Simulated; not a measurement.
System: W, space group Im-3m (No. 229).

The given structure:
```xyz
1
Lattice="-1.5918 1.5918 1.5918 1.5918 -1.5918 1.5918 1.5918 1.5918 -1.5918" Properties=species:S:1:pos:R:3 pbc="T T T"
W     0.0000    0.0000    0.0000
```

Calculation: mode Grüneisen parameters, minus d ln(frequency) over d ln(volume), from cells at 0.98 and 1.02 times the rest volume with shape and atoms relaxed, modes matched by rank; plane waves with PAW datasets, Γ-centred k mesh. Level: PBE, no spin polarisation.

```
       setting            value
   wave cutoff           420 eV
        k mesh         20×20×20
   occupations      Fermi–Dirac
smearing width          0.15 eV
 phonon method  linear response
        q mesh            2×2×2
```

Predict the mode Grüneisen parameters against frequency.

They run from 0.98 to 2.36; none is negative, so every mode shown stiffens under compression.

| at | frequency (cm⁻¹) | γ |
| --- | --- | --- |
| (0 0 −0.5) | 130.0 | 2.36 |
| (0 0 −0.5) | 144.1 | 0.98 |
| (0 0 −0.5) | 214.6 | 2.27 |
| (−0.5 −0.5 −0.5) | 172.1 | 2.31 |
| (−0.5 −0.5 −0.5) | 172.1 | 2.31 |
| (−0.5 −0.5 −0.5) | 172.1 | 2.31 |

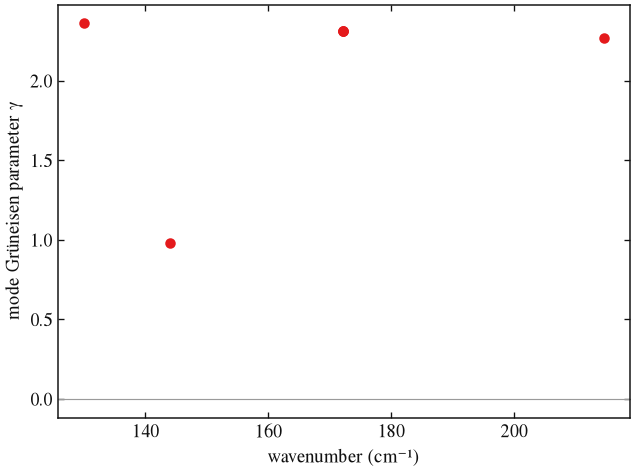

Limits of the calculation: levels loosely converged; metal sensitive to the k mesh.

Wall time of the runs: PBE single point (2 runs), 2.7 s each; PBE cell relaxation, 12 s; PBE phonon run (3 runs), 77 to 81 s each. They ran on one thread of Arm Neoverse V1. Launch command: `dft run input.yaml --threads 1 --pin off --max-ram 3072MiB --backend cpu --events-out ev --progress --plain --runs-dir out`. Each time covers all that its run computed. The hosts were shared, and the program was a development build.
